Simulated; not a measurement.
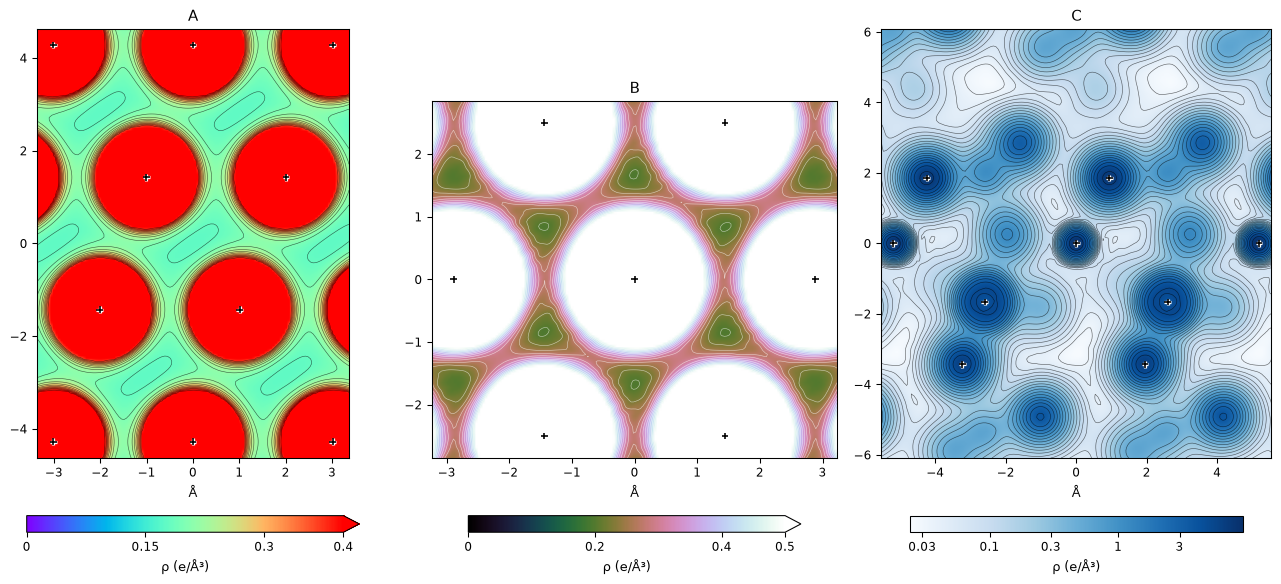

The valence pseudo-density of 3 systems, each on a plane through atoms (crosses mark nuclei in the plane).

Level of theory: DFT PBEsol, scalar-relativistic, plane waves, PAW.

System 1: Hf, the (110) plane of the calculation cell. Space group R-3m.

```xyz
6
Lattice="-3.4946 3.4946 0.0000 0.0000 -3.4946 -3.4946 -3.4802 -3.4802 3.4802" Properties=species:S:1:pos:R:3 pbc="T T T"
Hf   -3.4850   -3.4850   -0.0096
Hf   -1.7449   -1.7449   -1.7497
Hf   -5.2299   -1.7353    1.7353
Hf   -3.4898    0.0048   -0.0048
Hf   -1.7401   -1.7401    1.7401
Hf    0.0000    0.0000    0.0000
```

System 2: LiNbO3, the (011̄) plane of the calculation cell. Space group R3c; a cell that goes back to a database of computed crystals (as listed there, or changed since), not necessarily the ambient phase; computed pressure about −5 GPa in this cell.

```yaml
crystal:
  lattice:
    - [5.18978, 0.00015, -0.00085]
    - [2.59465, 4.90609, 0.00636]
    - [0.00151, 2.73319, 8.56338]
  atoms:
    - { symbol: Li, position: [0.43977, 0.12048, 0.14658] }
    - { symbol: Li, position: [0.93975, 0.12050, 0.64658] }
    - { symbol: Li, position: [0.18976, 0.62049, 0.39659] }
    - { symbol: Li, position: [0.68976, 0.62049, 0.89659] }
    - { symbol: Nb, position: [0.01793, 0.96417, 0.00598] }
    - { symbol: Nb, position: [0.51793, 0.96416, 0.50598] }
    - { symbol: Nb, position: [0.76793, 0.46417, 0.25597] }
    - { symbol: Nb, position: [0.26793, 0.46417, 0.75597] }
    - { symbol: O, position: [0.73585, 0.77580, 0.36631] }
    - { symbol: O, position: [0.79362, 0.77583, 0.06102] }
    - { symbol: O, position: [0.30680, 0.77582, 0.18477] }
    - { symbol: O, position: [0.18056, 0.27580, 0.31101] }
    - { symbol: O, position: [0.66738, 0.27581, 0.43477] }
    - { symbol: O, position: [0.23584, 0.77581, 0.86630] }
    - { symbol: O, position: [0.73834, 0.27582, 0.11630] }
    - { symbol: O, position: [0.29362, 0.77582, 0.56102] }
    - { symbol: O, position: [0.80680, 0.77581, 0.68477] }
    - { symbol: O, position: [0.68055, 0.27581, 0.81102] }
    - { symbol: O, position: [0.16737, 0.27581, 0.93476] }
    - { symbol: O, position: [0.23834, 0.27583, 0.61630] }
```

System 3: Au, the (001) plane of the calculation cell. Space group Fm-3m.

```yaml
crystal:
  lattice:
    - [-4.08387, 4.08387, 0.00000]
    - [-4.08387, 0.00000, 4.08387]
    - [0.00000, 4.08387, 4.08387]
  atoms:
    - { symbol: Au, position: [0.00000, 0.00000, 0.00000] }
    - { symbol: Au, position: [0.50000, 0.00000, 0.00000] }
    - { symbol: Au, position: [0.00000, 0.50000, 0.00000] }
    - { symbol: Au, position: [0.00000, 0.00000, 0.50000] }
    - { symbol: Au, position: [0.50000, 0.50000, 0.00000] }
    - { symbol: Au, position: [0.50000, 0.00000, 0.50000] }
    - { symbol: Au, position: [0.00000, 0.50000, 0.50000] }
    - { symbol: Au, position: [0.50000, 0.50000, 0.50000] }
```

Match each panel to its system.

Answer. Panel A is system 1, Hf: the plane holds Hf. Hf–Hf (3.01 Å): ρ at the midpoint is about 0.21 e/Å³. Panel B is system 3, Au: the plane holds Au. Au–Au (2.89 Å): ρ is about 0.29 e/Å³ halfway. Panel C is system 2, LiNbO3: the plane holds Li, Nb and O. Nb–O (1.88 Å): the density is about 1.2 e/Å³ at the midpoint.

Wall-clock times: PBEsol single point (2 runs, 8 to 20 atoms), 2.1 to 4.8 min each on 1 to 4 threads; PBEsol cell relaxation (6 atoms), 4.9 min on one thread. They ran on AMD EPYC (Zen 3) or Intel Xeon at 2.7 GHz. Launch command of the longest: `dft run input.yaml --threads 1 --pin off --max-ram 2560MiB --backend cpu --events-out ev --progress --plain --runs-dir out`. This isn't a like-for-like benchmark. The hosts were shared, so the times are rough. The program was a development build.
